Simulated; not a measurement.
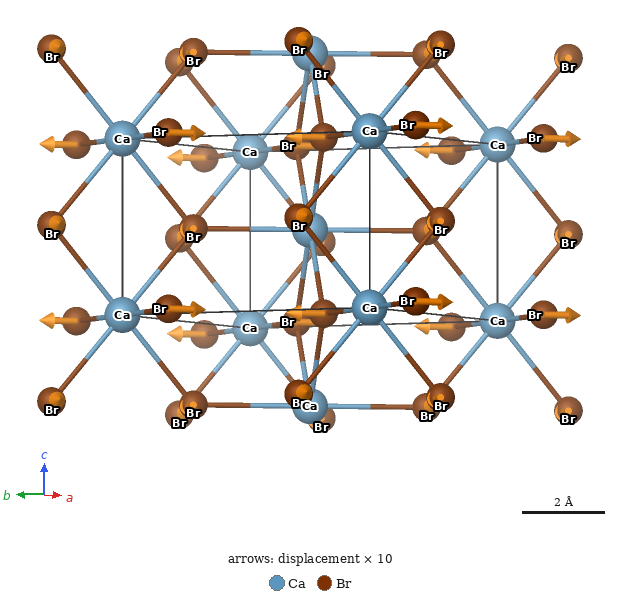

This is a relaxation of solid CaBr2 (set up in Pnnm). The starting structure is drawn; orange arrows show the displacements (the part carried along by the change of the cell is left out), 10 times their true length.

The picture is a ball-and-stick view of the cell of the calculation, seen from a free direction.

Case: volume × 0.97, shape and atoms relaxed.

Computed with an electronic-structure code, DFT PBE, scalar-relativistic, plane waves, PAW. Settings: plane-wave cutoff 420 eV; k-point mesh 4 × 4 × 6; occupations gaussian; smearing width 0.02 eV; no spin polarisation; cell relaxed at fixed volume; force threshold 0.01 eV/Å; at most 30 steps.

Q: Which element moves most?

A: Bromine: up to 0.099 Å, against 0.000 Å for calcium.

Q: What did the optimiser do to the structure, and how much energy did it gain?

A: After 3 accepted moves (4 points after the start) the energy has fallen by 1.0 meV per atom. Largest force component: 0.045 eV/Å at the start, 0.006 eV/Å at the end. The pressure goes from 0.87 to 0.56 GPa. The SCF was repeated once at an unchanged geometry on a basis and grid sized afresh for the cell, which shifted the energy by less than 0.05 meV per atom at most. The largest moves relative to the cell, 0.099 Å, are those of Br atoms. Ca stays in place. The drawn cell changes at constant volume: a 6.642 → 6.608 Å (−0.5 %), b 6.899 → 6.919 Å (+0.3 %), c 4.343 → 4.352 Å (+0.2 %). Near-neighbour distances that change, for instance: Br–Ca 2.886 → 2.901 Å. The space group stays Pnnm (No. 58). The run took about 60 core-seconds on a shared host.
